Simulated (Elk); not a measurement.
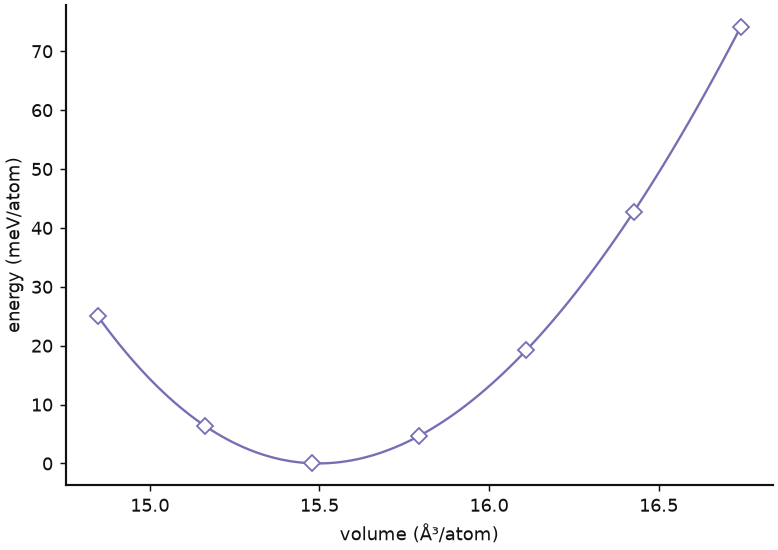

Calculation (Elk 11.2.3 (patched build)): all-electron LAPW DFT, no spin polarisation; energies at scaled volumes of the given cell, shape and fractions fixed, counted from the fit's minimum, third-order Birch-Murnaghan fit. Level: PBEsol.

| setting | value |
| --- | --- |
| k mesh | 9×9×8 |
| occupations | Fermi–Dirac |
| smearing width | 0.05 eV |
| potentials | APW+lo converged |
| program settings | rgkmax 10 |

Cell as given: a = 3.053 Å, b = 3.053 Å, c = 3.389 Å, α = 90.00°, β = 90.00°, γ = 90.00°; 2 atoms.

Figure. Energy against volume for TaRu, space group P4/mmm (No. 123).

A third-order Birch–Murnaghan fit gives V0 = 15.50 Å³/atom, B0 = 272 GPa and B′ = 4.3. The energy is 24.98 meV/atom at volume 14.85 Å³/atom and 74.18 meV/atom at 16.74 Å³/atom; the lowest computed point is at volume 15.48 Å³/atom (0.00 meV/atom), and no other minimum shows.

Limits of the calculation: the atomic fractions, and in a volume scan the shape, are frozen while scaling, which makes layered, chain and framework solids too stiff.

Time and hardware: the PBEsol single point behind this (2 atoms in its input) took 18 min (wall time) on 2 threads of Arm Neoverse V1. Launch command: `OMP_NUM_THREADS=2 elk`. The host was shared, so the time is rough.
